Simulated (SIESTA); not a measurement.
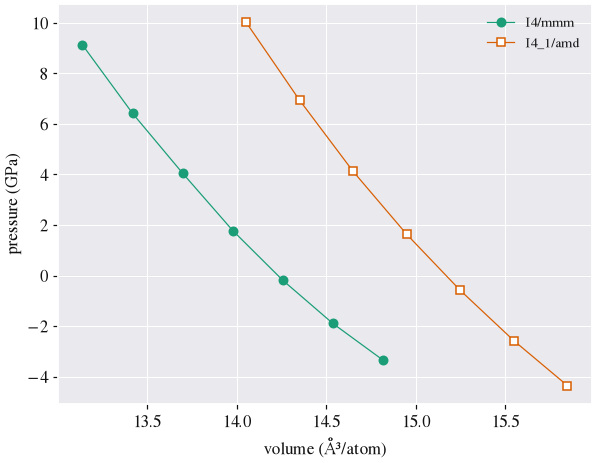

Plotted: pressure against volume, with one curve for each structure, for Si.

Computed with SIESTA 5.4.2: DFT in numerical atomic orbitals with pseudopotentials, no spin polarisation; energies at scaled volumes of the given cell, shape and fractions fixed, counted from the fit's minimum, third-order Birch-Murnaghan fit. Level: PBEsol.

| setting | value |
| --- | --- |
| occupations | Fermi–Dirac |
| smearing width | 0.05 eV |
| potentials | PseudoDojo 0.4 standard, converted to PSML, two zetas on semicore shells |

Settings that differ: I4/mmm: k mesh 13×13×13; I4_1/amd: k mesh 11×11×11.

> Order the curves by fitted equilibrium volume, smallest first.

I4/mmm 14.234, I4_1/amd 15.164 Å³/atom.

> Order the curves by fitted bulk modulus, smallest first.

I4/mmm 94.7, I4_1/amd 110.2 GPa.

Note: mulliken charges mean little with such far-reaching orbitals; the atomic fractions, and in a volume scan the shape, are frozen while scaling, which makes layered, chain and framework solids too stiff.

The computed values:

I4/mmm:
```tsv
volume (Å³/atom)	pressure (GPa)
13.14	9.13
13.42	6.42
13.70	4.05
13.98	1.78
14.26	-0.19
14.54	-1.90
14.82	-3.35
```

I4_1/amd:
```tsv
volume (Å³/atom)	pressure (GPa)
14.053	10.03
14.352	6.94
14.651	4.12
14.950	1.63
15.249	-0.59
15.548	-2.58
15.847	-4.36
```

Timing: of two timed runs behind this (PBEsol equation of state), the shorter needed 3.1 min of wall time and the longer 5 min, on one thread of Arm Neoverse V1 or Intel Xeon 6975P-C (Granite Rapids). The hosts were shared with other jobs.
